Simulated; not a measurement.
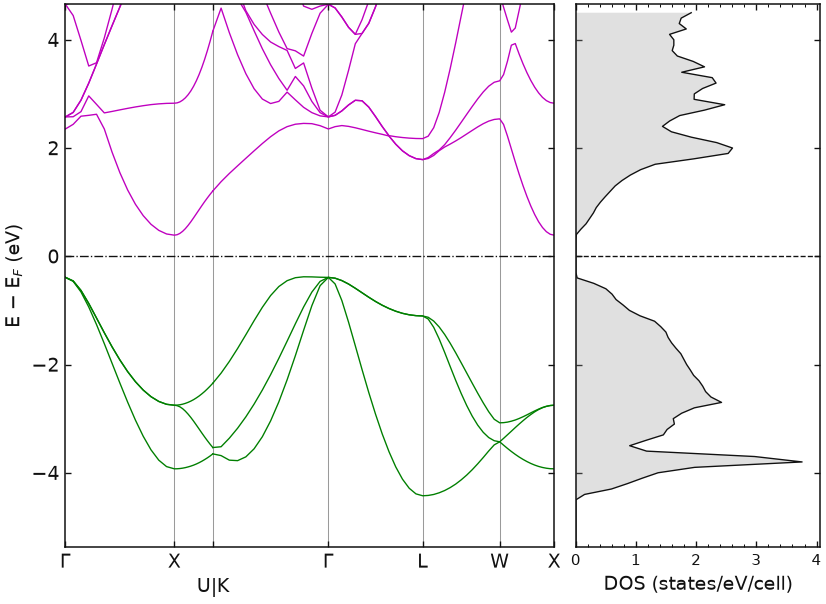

Band structure and density of states. Energies are counted from the Fermi level.

Question: Which of these calculations gave it?
A. Li$_{3}$Sb, space group Fm-3m, 4 atoms in the cell; LDA
B. BaMn$_{2}$Bi$_{2}$, space group I4/mmm (No. 139), 5 atoms in the cell; PBE
C. MnPt, space group P4/mmm, 2 atoms in the cell; r2SCAN

Answer: A. The material is gapped. The gap along this path is 0.77 eV and indirect, from the valence-band top between K and Γ to the conduction-band bottom at X; the smallest direct gap is 2.74 eV, at Γ. The top valence band spans 2.7 eV and the lowest conduction band 2.2 eV. The direct gaps are 2.74 eV at Γ, 3.14 eV at X and 2.89 eV at L. A face-centred cubic lattice: the path Γ–X–U|K–Γ–L–W–X runs through the special points of its Brillouin zone.

Level of theory: DFT LDA, scalar-relativistic, plane waves, PAW, no spin polarisation, 8×8×8 k mesh.

Spin-orbit coupling is left out, which matters for Sb.

Run times: 3 timed runs behind this (inputs of 2 to 5 atoms) needed 29 s to 12 min of wall time each, on 1 to 2 threads of Arm Neoverse V1. Among them: LDA single point, 29 s on one thread. The hosts were shared with other jobs. The program was a development build.
